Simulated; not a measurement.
System: InHO₂, space group Pnnm (No. 58), 8 atoms in the cell.

```cif
data_structure
_symmetry_space_group_name_H-M 'Pnnm'
_symmetry_Int_Tables_number 58
_cell_length_a 4.5194
_cell_length_b 5.2723
_cell_length_c 3.2856
_cell_angle_alpha 90.000
_cell_angle_beta 90.000
_cell_angle_gamma 90.000
_cell_volume 78.29
loop_
_atom_site_label
_atom_site_type_symbol
_atom_site_symmetry_multiplicity
_atom_site_Wyckoff_symbol
_atom_site_fract_x
_atom_site_fract_y
_atom_site_fract_z
_atom_site_occupancy
In1 In 2 a 0.50000 0.50000 0.50000 1
H1 H 2 c 0.50000 0.00000 0.50000 1
O1 O 4 g 0.27969 0.86930 0.50000 1
```

Method: DFT, PBE with spin-orbit coupling, plane waves, PAW, 6×6×8 k mesh.

Predict the main features of the density of states.

There is a gap; over the k points computed it is 2.10 eV (direct among those points). The upper group of valence states starts about 6.0 eV under the valence-band top, with a gap beneath it; it holds about 24 electrons a cell. Within the window shown, the tallest peak of the filled states lies 11.6 eV under the valence-band top, at about 20 states per eV and cell.

The cell is at 6 GPa in this functional.

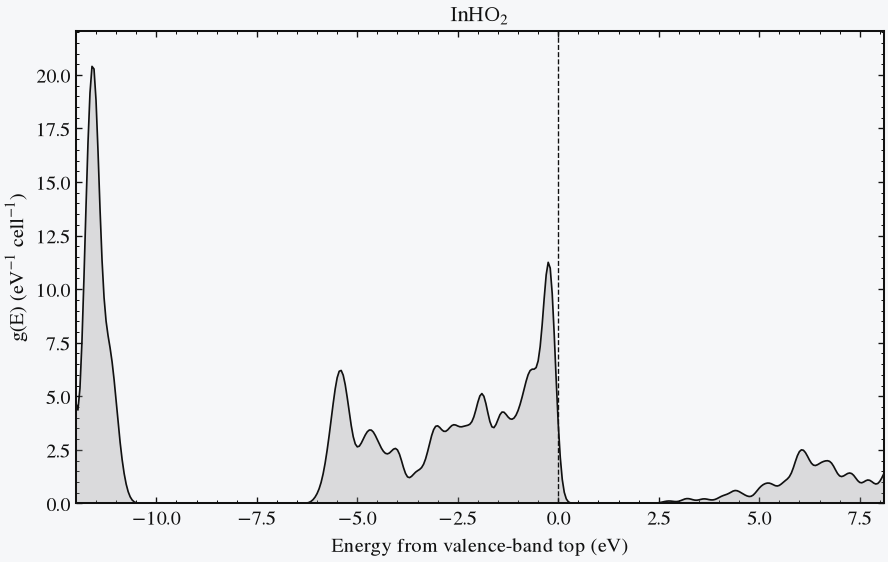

Density of states. Energies are counted from the top of the valence band. The curve is built from the levels of the k mesh with Gaussians 0.3 eV wide, which also blur the band edges.

Cost: the run behind this (8 atoms in its input) took 34 s on 4 threads of Arm Neoverse V1. Command: `dft run input.yaml --threads 4 --pin off --max-ram 5529MiB --backend cpu --events-out ev --progress --plain --runs-dir out`. The host was shared, and the program was a development build.
